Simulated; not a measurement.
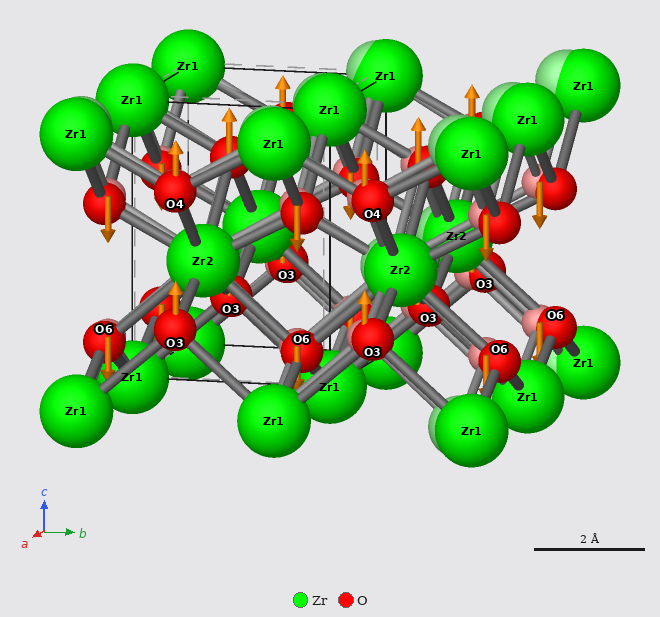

Solid ZrO₂ (set up in P4_2/nmc), drawn pale, and a changed version of it, drawn solid. The orange arrows show how the atoms are displaced (without the part that the change of the cell carries along), magnified 20 times. Style: ball-and-stick. Shown: the cell of the calculation, repeated 2 × 2 × 1 with one cell outlined, slightly off an axis.

Level of theory: DFT r2SCAN, scalar-relativistic, plane waves, PAW. Set-up: plane-wave cutoff 500 eV; k-point mesh 6 × 6 × 6; occupations gaussian; smearing width 0.02 eV; no spin polarisation.

### What was done to the structure, and with what result?

Biaxial strain in the a–b plane, +4.5 %, is applied. The c axis and the atoms are relaxed. Cell: a = b 3.601 → 3.763 Å (+4.5 %), c 5.228 → 5.153 Å (−1.4 %). Volume +7.6 %. The largest moves relative to the cell, 0.044 Å, are those of O atoms. Zr stays in place. Some distances before and after: O–Zr 2.399 → 2.474 Å, O–Zr 2.074 → 2.117 Å. The space group stays P4_2/nmc (No. 137). It costs 76.1 meV per atom. The pressure goes from 0.0 to −14.9 GPa. The principal stresses (compression positive) are 0.0 GPa along c and −22.3 GPa across it. The gap on the k-mesh goes from 4.62 to 3.71 eV.

Wall times with 6 atoms in the input, where recorded: r2SCAN single point, 14 s; r2SCAN cell relaxation, 57 s. They ran on one thread of AMD EPYC 7R43 (Zen 3). Launch command: `dft run input.yaml --threads 1 --pin off --max-ram 2560MiB --backend cpu --events-out ev --progress --plain --runs-dir out`. Each time covers all that its run computed. The hosts were shared, and the program was a development build.
